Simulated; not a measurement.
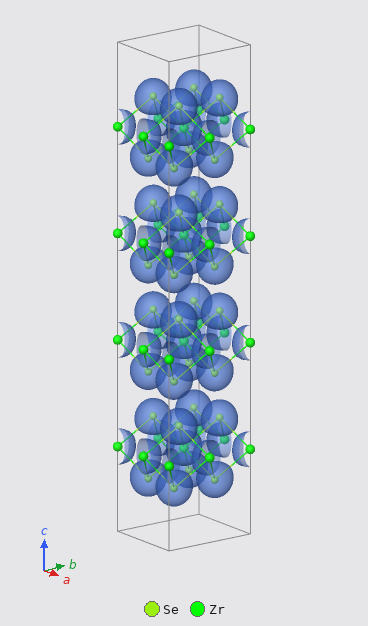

ZrSe2 (slab). Isosurface of the valence electron density at 0.5 e/Å³ (blue), seen slightly off an axis. Sticks mark near contacts.

All numbers below come from DFT PBE+D3(BJ), scalar-relativistic, plane waves, PAW.

In a PAW calculation such maps are meaningful between the atoms, not at the nuclei.

**What does this surface tell about the bonding?**

At this value the density breaks into separate islands; it holds about 80 % of the electrons treated as valence (semicore included). It bridges none of the near contacts. It is pinched off along the sampled Zr–Se (2.69 Å) contacts. On the grid the lowest density along these lines, outside the cores, is 0.39 e/Å³ (Zr–Se, 2.69 Å).

Time and hardware: a run of the PBE+D3(BJ) cell relaxation behind this (12 atoms in its input) took 68 s of wall time on 8 threads of Arm Neoverse V1, with a peak memory of 4.2 GiB. The host was shared, and the program was a development build.
